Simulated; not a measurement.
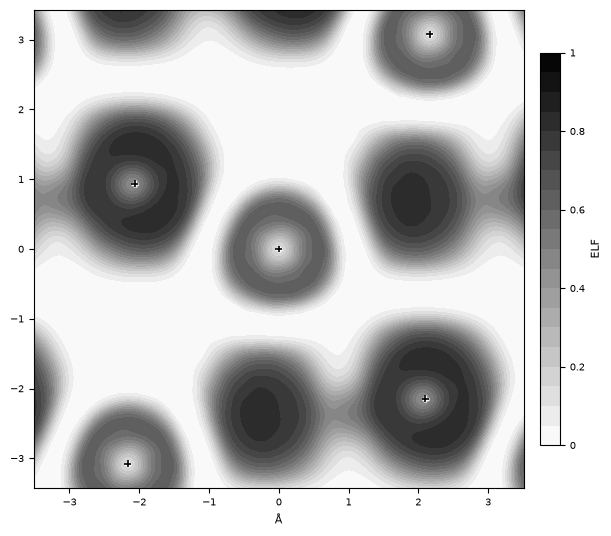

The ELF on a plane through atoms (crosses mark nuclei in the plane).

These are results of DFT, HSE06, plane waves, PAW, not measurements.

Candidates:
A. NaHF2, a = 4.96 Å, b = 5.67 Å, c = 3.14 Å, α = 90.00°, β = 100.35°, γ = 90.00°. Space group C2; a structure from a database of computed crystals, not necessarily the ambient phase; started from the database structure prototype, which need not be the ambient phase.
B. AgRhO2, a = 3.23 Å, b = 3.23 Å, c = 19.64 Å, α = 90.00°, β = 90.00°, γ = 120.00°. Space group R-3m; a structure from a database of computed crystals, not necessarily the ambient phase; started from the database structure prototype, which need not be the ambient phase; changed on purpose from its base cell (hydrostatic strain +5.1%); computed pressure about −18 GPa in this cell; computed without spin polarisation.
C. Li2ZrN2, a = 5.68 Å, b = 3.33 Å, c = 5.43 Å, α = 90.00°, β = 90.00°, γ = 90.00°. Space group C2/m; a structure from a database of computed crystals, not necessarily the ambient phase; started from the database structure prototype, which need not be the ambient phase; changed on purpose from its base cell (uniaxial x strain +1.6%); computed pressure about −5 GPa in this cell.

**Which system is this?**

Candidate A: NaHF2 on the (111) plane of the conventional cell, which holds Na and F. Na–F (2.27 Å): the ELF is about 0.05 at the midpoint (a largely ionic contact).

Timing: 3 timed runs behind this (HSE06 single point; inputs of 4 to 5 atoms) needed 46 s to 1.9 min of wall time each, on 4 threads of Arm Neoverse V1. Launch command: `dft run input.yaml --threads 4 --pin off --max-ram 4608MiB --backend cpu --events-out ev --progress --plain --runs-dir out`. The hosts were shared with other jobs. The program was a development build.
